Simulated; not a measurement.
# GaN: single-point calculation (part 1 of 2)

GaN (slab, 20 atoms in the cell), computed with DFT PBE, scalar-relativistic, plane waves, PAW, no spin polarisation.

The structure derives from an entry of the Crystallography Open Database. It belongs to a series of runs on one base structure; here: the substrate alone at its places in the stack. Figures and captions count atoms from 1; the log counts them from 0 in places.

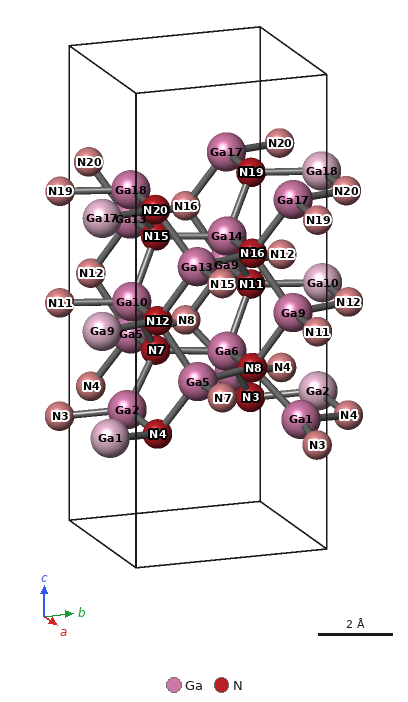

**Figure 1.** The structure as given in the input (ball-and-stick view of the cell of the calculation, with the vacuum cut short, seen slightly off an axis; neighbours outside the cell are drawn fainter; atoms are numbered from 1 in the order of the input). An atom can appear more than once, as a periodic image. Near neighbours in the periodic cell (some may lie outside the picture): Ga has 3 N at 1.85 to 1.98 Å; N has 3 Ga at 1.85 to 1.95 Å; Ga has 4 N at 1.94 to 2.00 Å; N has 4 Ga at 1.95 to 2.00 Å.

Results in brief:

```tsv
quantity	value
outcome	converged
electrons treated	180
free energy	−41672.4959 eV
vacuum level above the Fermi level, top face	4.52 eV
vacuum level above the Fermi level, bottom face	5.20 eV
Fermi energy	−0.768 eV
gap on the k-point mesh	1.00 eV
vacuum level above the Fermi level (upper face)	4.52 eV
largest force (length of the vector)	2.242 eV/Å
hardware	8 threads of Arm Neoverse V2, 24 GiB of memory available, shared host
wall time	57 s (CPU time 7.4 min)
peak memory	4 GiB
```

Warnings of the run: the exchange-correlation potential is rough where the density is thin.

Input file:
```yaml
crystal:
  lattice:
    - [5.2430304801, 0.0, 0.0]
    - [0.0, 5.5744824182, 0.0]
    - [0.0, 0.0, 28.9001409213]
  atoms:
    - { symbol: Ga, position: [0.9884310721, 0.8684308592, 0.2706969646] }
    - { symbol: Ga, position: [0.488654482, 0.1321435693, 0.270625807] }
    - { symbol: "N", position: [0.3367004187, 0.8311535802, 0.2626060265] }
    - { symbol: "N", position: [0.8368110246, 0.1693583905, 0.2623139118] }
    - { symbol: Ga, position: [0.9628807477, 0.3363864408, 0.3166150031] }
    - { symbol: Ga, position: [0.4628301702, 0.6642026372, 0.3169113354] }
    - { symbol: "N", position: [0.339005565, 0.3339468231, 0.3184187866] }
    - { symbol: "N", position: [0.8390341415, 0.6665459471, 0.3184649808] }
    - { symbol: Ga, position: [0.9643772819, 0.8352329493, 0.3752489174] }
    - { symbol: Ga, position: [0.4641790188, 0.1647715599, 0.3750752139] }
    - { symbol: "N", position: [0.3410445864, 0.8311912272, 0.3742084728] }
    - { symbol: "N", position: [0.8408672945, 0.1687929511, 0.3737080364] }
    - { symbol: Ga, position: [0.9630334047, 0.3338856048, 0.4295567799] }
    - { symbol: Ga, position: [0.4638002083, 0.664648059, 0.4301115834] }
    - { symbol: "N", position: [0.3378911285, 0.3343035479, 0.4305148083] }
    - { symbol: "N", position: [0.8382663367, 0.6659239303, 0.4306044956] }
    - { symbol: Ga, position: [0.9651021355, 0.8355088376, 0.4863198719] }
    - { symbol: Ga, position: [0.4636703415, 0.1600473303, 0.4850022898] }
    - { symbol: "N", position: [0.3318221932, 0.8361616424, 0.4833114212] }
    - { symbol: "N", position: [0.8309964293, 0.1608437112, 0.482740564] }
basis:
  ecutwfc: 420
kpoints:
  mp_grid: { grid: [7, 6, 1] }
hamiltonian:
  xc: pbe
scf:
  occupations: { method: gaussian, width: 0.1 }
output:
  forces: true
  stress: true
  eigenvalues: true
  write_density: true
  write_potential: true
  elf: true
  volumetric_format: npy
efield:
  axis: 3
  dipole_correction: true
  ramp_width: 0.04
```

Run as:
```bash
dft run input.yaml --threads 8 --pin off --max-ram 20480MiB --backend cpu --events-out ev --progress --plain --runs-dir out
```

The program's output:
```
Engine: dft, aarch64-unknown-linux-gnu
Pseudopotentials: kind: paw
Pseudopotential: Ga, paw, valence charge 13, recommended cutoff 420 eV (normal), Ga.paw
Pseudopotential: N, paw, valence charge 5, recommended cutoff 420 eV (normal), N.paw
Functional definition: PBE
  parameter kappa = 0.804
  parameter beta = 0.06672455060314922
  exchange = pbe_x(kappa = kappa, mu = beta*pi^2/3)
  correlation = pbe_c(beta = beta)
Crystal: 20 atoms, lattice volume = 844.670 Å³
Basis set: ecut = 420 eV, 16555 PW (Γ), exchange–correlation on 72×80×400 points (8 copies of the dense FFT grid, shifted against one another)
Bands: 110, of which v1, the nominal top of the filled ones, is band 90 counted from 1 (89 counted from 0)
Symmetry: 1 space group operations
Space group: P1 (ITA 1), of the structure as read, at distance tolerance 9.5e-5 Å
k-points: 22 of 42 (time reversal used)
Non-local potential: Ga, projectors of the file, l = 0: 2, l = 1: 2, l = 2: 3, l = 3: 1
Non-local potential: N, projectors of the file, l = 0: 2, l = 1: 2, l = 2: 1
PAW form: soft (Blöchl's): semilocal exchange-correlation on the pseudo side does not see the compensation charge
PAW one-centre angular grid: Ga, 590 points (default); XC on 64 Gauss nodes
PAW one-centre angular grid: N, 110 points (default); XC on 64 Gauss nodes
Initial density: superposition of atomic densities (neutral atoms: chi_scale 0, normalization atom), corrected by the library's trained network
Initial wavefunctions: pseudopotential atomic-orbital guess
Functional: x = pbe(κ = 0.804, μ = 0.2195149727645171), c = pbe(β = 0.06672455060314922)
SCF iter   1: F=—  HF=-41672.491612 eV  |F-HF|=—  |Δ(HF+E_count)|=         —  Δρ=1.65e-3  dr2=4.27e-2  ethr=1.77e-3  p=0.077 e·Å  D=1.64e-2 V/Å  ΔV_dip=-0.47 eV  dr2_dipole=3.18e-3  V_vac-E_F(+/−)=4.49/4.96 eV  ⟨swp⟩=6.7  Hψ=9889  notcnv=0  defer=130
efield: sawtooth ramp at fractional position 0.8543 (placed from the atoms, in the widest stretch of the axis that holds none; the zero of the levels goes with the place), width 0.0400; the density the first Hamiltonian is built on has a dipole p = 0.077 e·Å; the dipole correction subtracts the counter field D = 1.64e-2 V/Å, which shifts the + side's vacuum level by -0.47 eV against the − side's; the planar-averaged density in the ramp window peaks in size at 1.6e-6 e/Å³
preconditioner: auto → Resta (q_TF=auto, 2.109 Å⁻¹)  ε∞=2.3  [insulator: Δε(μ)=0.978 eV  Ē_g=15.220 eV  σ=0.100 eV  W_gap=1.00  n_scr=134 (ndim 8)  ℏωp=17.1 eV  f_vac=0.677  D(μ)=0.00/eV (n_scr^D=0)  ε∞_Penn≈2.3  vacuum switching on, ρ_ref=1.7e-2 e/Å³]
SCF iter   2: F=—  HF=-41672.496504 eV  |F-HF|=—  |Δ(HF+E_count)|=   4.89e-3  Δρ=1.16e-3  dr2=1.33e-2  ethr=2.37e-5  p=0.120 e·Å  D=2.56e-2 V/Å  ΔV_dip=-0.74 eV  dr2_dipole=1.09e-3  V_vac-E_F(+/−)=4.49/5.23 eV  ⟨swp⟩=2.0  Hψ=4592  notcnv=0  defer=184
SCF iter   3: F=—  HF=-41672.495379 eV  |F-HF|=—  |Δ(HF+E_count)|=   1.13e-3  Δρ=5.29e-4  dr2=1.88e-3  ethr=7.38e-6  p=0.105 e·Å  D=2.24e-2 V/Å  ΔV_dip=-0.65 eV  dr2_dipole=8.23e-5  V_vac-E_F(+/−)=4.51/5.16 eV  ⟨swp⟩=2.0  Hψ=2727  notcnv=0  defer=184
SCF iter   4: F=—  HF=-41672.495992 eV  |F-HF|=—  |Δ(HF+E_count)|=   6.13e-4  Δρ=2.32e-4  dr2=5.24e-4  ethr=1.04e-6  p=0.111 e·Å  D=2.38e-2 V/Å  ΔV_dip=-0.69 eV  dr2_dipole=1.55e-5  V_vac-E_F(+/−)=4.50/5.19 eV  ⟨swp⟩=2.9  Hψ=3973  notcnv=0  defer=184
SCF iter   5: F=—  HF=-41672.496057 eV  |F-HF|=—  |Δ(HF+E_count)|=   6.52e-5  Δρ=6.29e-5  dr2=3.30e-5  ethr=2.91e-7  p=0.111 e·Å  D=2.37e-2 V/Å  ΔV_dip=-0.68 eV  dr2_dipole=4.83e-8  V_vac-E_F(+/−)=4.51/5.20 eV  ⟨swp⟩=2.0  Hψ=3100  notcnv=0  defer=184
SCF iter   6: F=—  HF=-41672.495885 eV  |F-HF|=—  |Δ(HF+E_count)|=   1.72e-4  Δρ=2.93e-5  dr2=5.63e-6  ethr=1.84e-8  p=0.111 e·Å  D=2.37e-2 V/Å  ΔV_dip=-0.68 eV  dr2_dipole=1.93e-8  V_vac-E_F(+/−)=4.51/5.20 eV  ⟨swp⟩=2.3  Hψ=3973  notcnv=0  defer=229
SCF iter   7: F=—  HF=-41672.495889 eV  |F-HF|=—  |Δ(HF+E_count)|=   4.27e-6  Δρ=1.70e-5  dr2=3.04e-6  ethr=3.13e-9  p=0.110 e·Å  D=2.37e-2 V/Å  ΔV_dip=-0.68 eV  dr2_dipole=8.52e-9  V_vac-E_F(+/−)=4.51/5.20 eV  ⟨swp⟩=2.0  Hψ=3936  notcnv=0  defer=235
SCF iter   8: F=—  HF=-41672.495889 eV  |F-HF|=—  |Δ(HF+E_count)|=   3.38e-9  Δρ=4.49e-6  dr2=1.63e-7  ethr=1.69e-9  p=0.110 e·Å  D=2.36e-2 V/Å  ΔV_dip=-0.68 eV  dr2_dipole=2.27e-11  V_vac-E_F(+/−)=4.52/5.20 eV  ⟨swp⟩=2.0  Hψ=3868  notcnv=0  defer=238
SCF iter   9: F=-41672.495889 eV  HF=-41672.495889 eV  |F-HF|=7.55e-9  |Δ(HF+E_count)|=   1.50e-7  Δρ=2.38e-6  dr2=4.91e-8  ethr=5.56e-11  p=0.110 e·Å  D=2.36e-2 V/Å  ΔV_dip=-0.68 eV  dr2_dipole=2.17e-11  V_vac-E_F(+/−)=4.52/5.20 eV  ⟨swp⟩=26.4  Hψ=23146  notcnv=0
SCF 1 converged in 9 iterations: F = -41672.495889 eV  dr2 = 4.91e-8
  greatest PAW one-centre occupation: 0.996 electrons in one spin orbital (limit 2), on the Ga atom at site 1 (counted from 0), in its partial waves of l = 2
WARN: The output density's exchange-correlation potential varies sharply where the density is thin. Do not read a vacuum level from v_tot or v_xc, or from such a field of the output density. On a cell that repeats whose density bears no net charge and no dipole along the vacuum's axis use v_es (v_loc + v_h of the components); under efield.dipole_correction with no amplitude use v_es + v_field, which holds any external_charges[].barrier, or the levels of the report's work_function block, which leave it out; under a non-zero efield.amplitude the vacuum is tilted and has no level; on a cell that repeats and bears such a dipole with no correction it is tilted too, and efield.dipole_correction with no amplitude gives each side of its ramp a level where efield: is served; in a cell that repeats whose density bears a net charge (total_charge, or a fill off its count) it is curved and has none; of a slab under crystal.periodic whose density bears no net charge use v_es, which has a level on each side, short of where the two are joined; of another it falls or rises all the way out and has none; of a slab beside external_charges read slab_vacuum_level instead, which it has where they leave it neutral. The grid or the basis barely resolves most such structure, and the values can differ between equally converged runs; as a rule a tighter scf.convergence.dr2_threshold does not remove it. Where the density itself ripples (under the LDA too) a higher basis.ecutwfc lessens it. The files hold the spikes' plane waves up to the density's cutoff. Files: v_tot_of_output_density and the like, and their columns of v_z.tsv (output.write_potential); v_xc_of_output_density and the like, and their columns of v_comp_z.tsv (output.write_potential_components). Measured: with its Gaussian average of σ = 0.25 Å subtracted twice, the exchange-correlation potential is over 0.1 eV at 51 of the grid points where the equally averaged density (valence and model cores) is under 1e-3 e/Å³, and 0.172 eV at the most among them, at an averaged density of 1.3e-7 e/Å³. The input density's (outcome.potential() and, of a run that writes arrays, v_tot and v_xc) is over 0.1 eV, so measured, at 1 points of its own thin density, 0.116 eV at the most. See output.write_potential in the manual, Limitations
SCF converged after 9 iterations
Free energy (F): -41672.495889 eV
Harris-Foulkes:  -41672.495889 eV  (|F-HF|=7.55e-9)
Internal energy: -41672.495889 eV  (E = F + TS)
E sigma→0 (E₀):  -41672.495889 eV
Fermi energy:    -0.768076 eV
Dipole field:    D = 0.023633 V/Å  (p = 0.110317 e·Å, saw-weighted, corrected)
Work function:   Φ+ = 4.5155 eV   Φ− = 5.1985 eV
Levels:          The Fermi level and band energies are counted from a zero that moves with the ramp; work functions are not
--- Per-component energies (eV) ---
  E_band       = -2028.240553
  E_kinetic    = 2446.949097
  E_local      = -277406.910538  (includes V_loc(G=0)·N_el)
  E_nonlocal   = 4737.877608
  E_hartree    = 136941.905139
  E_xc         = -1279.364057
  E_vxc        = -1328.841884  (∫ρ·V_xc dr)
  E_paw        = -21194.997092  (= ΣΔE_a)
  E_vpaw       = -4361.034113  (= ΣTr[D̂ρ^β])
  E_aug_tail   = 0.000372  (compensation charges beyond the density's cutoff)
  E_efield     = 0.001304  (sawtooth field / dipole correction)
  E_vefield    = -0.091336  (∫n·V_field dr)
  E_ewald      = 114082.042277
  E_smearing   = -0.000000  (= −TS)
  E_closure    = -0.000000  (closes the sum)
  Σ components = -41672.495889   (vs F -41672.495889, Δ=0.00e0)
--- Forces (eV/Å), atoms counted from 1 ---
  atom   1  Ga     0.01132388     0.01188074    -0.01979957
  atom   2  Ga     0.00938153    -0.01338070    -0.01865711
  atom   3  N      0.00180183    -0.00821953    -0.01279735
  atom   4  N      0.00022520     0.01042493    -0.01120992
  atom   5  Ga    -0.02482979    -0.02921617     0.01719791
  atom   6  Ga    -0.02667342     0.03893475     0.02233568
  atom   7  N     -0.00089535     0.00587449     0.04363548
  atom   8  N     -0.00188341    -0.01231185     0.05062027
  atom   9  Ga     0.08153475     0.11149407     0.00340197
  atom  10  Ga     0.08270647    -0.11806859    -0.00433081
  atom  11  N      0.02438789    -0.02753477    -0.16671652
  atom  12  N      0.01392575     0.00698299    -0.13303105
  atom  13  Ga    -0.17875029    -0.20283846     0.38037957
  atom  14  Ga    -0.17209771     0.27034404     0.26491654
  atom  15  N     -0.13738368     0.27005254     0.22251119
  atom  16  N     -0.09242423    -0.37223684     0.33053791
  atom  17  Ga     0.83528942     1.36612084    -1.56874702
  atom  18  Ga     0.98924542    -1.24987139    -1.28228387
  atom  19  N     -0.70758004     0.38085396     0.94275148
  atom  20  N     -0.70740726    -0.43927337     0.93919520
  max |Σ_I F_I| component: 1.03e-4 eV/Å
--- Stress (GPa, compression-positive) ---
       -0.412092       0.016748       0.097047
        0.016748      -0.157737       0.034986
        0.097047       0.034986      -0.257486
  P = ⅓ Tr σ = -0.2758 GPa (-2.758 kbar)
--- Band table (eV; the first three rows and the last of 22) ---
```
